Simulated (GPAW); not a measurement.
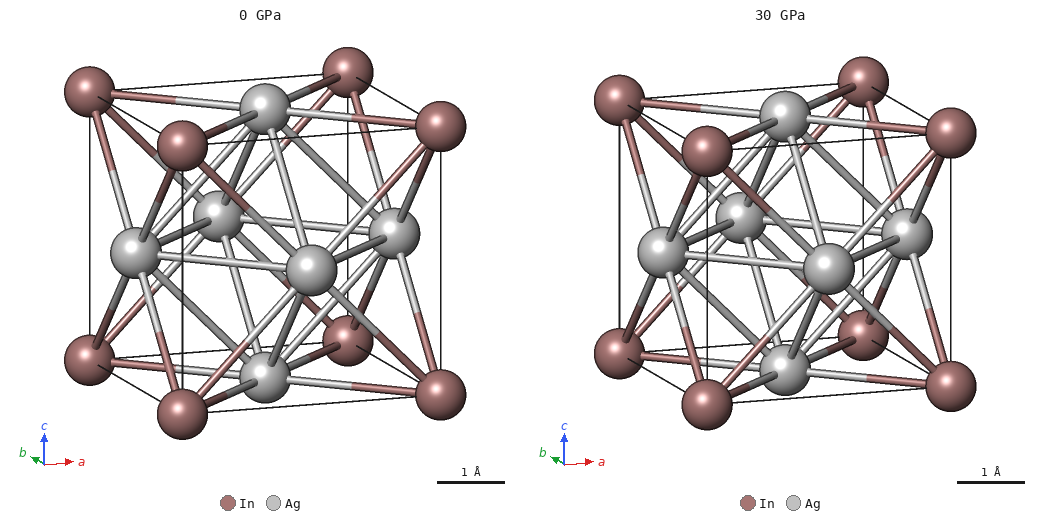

InAg3, Cu₃Au (L1₂) type, space group Pm-3m (No. 221), relaxed (cell and atoms) under a series of hydrostatic pressures; the conventional cell is drawn at the lowest and the highest, to one scale (sticks follow a distance rule). The start was a structure as deposited in the Crystallography Open Database.

Alike in all runs: GPAW 26.7.0; functional PBEsol; potentials PAW data sets generated in the run's folder for this functional; cutoff 600 eV; k mesh 6 × 6 × 6 on the run's cell of 4 atoms; occupations fermi-dirac, width 0.05 eV; no spin polarisation; no spin-orbit coupling.

| pressure (GPa) | volume (Å³/atom) | a (Å) |
| --- | --- | --- |
| 0.0 | 17.668 | 4.134 |
| 2.1 | 17.345 | 4.109 |
| 5.0 | 16.962 | 4.079 |
| 9.8 | ? | ? |
| 20.0 | 15.526 | 3.960 |
| 30.0 | 14.870 | 3.904 |

**What equation of state do the given rows imply, and what volume does it predict for the missing row?**

The fit gives V0 = 17.67 Å³/atom, B0 = 108 GPa and B0′ = 5.5, which puts the volume at 9.8 GPa at 16.41 Å³/atom. The run gave volume 16.410 Å³/atom; a 4.034 Å.

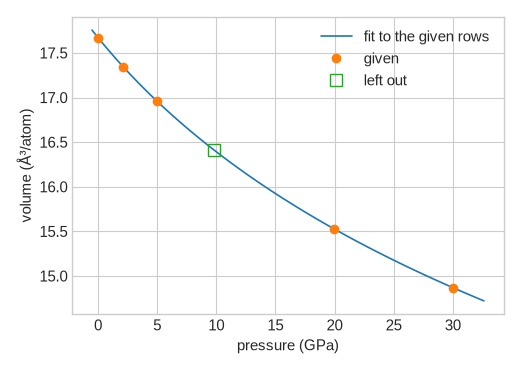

Volume against pressure, with the fit. The structure was kept in its own symmetry, so a change to another phase within this range wouldn't be seen.

Caveat: later steps reuse the first step's grids.

Timing: 6 timed runs behind this (PBEsol cell relaxation; inputs of 4 atoms) took 1.7 to 3.1 min of wall time each (median 2.5 min), on one thread of Arm Neoverse V2. The hosts were shared with other jobs.
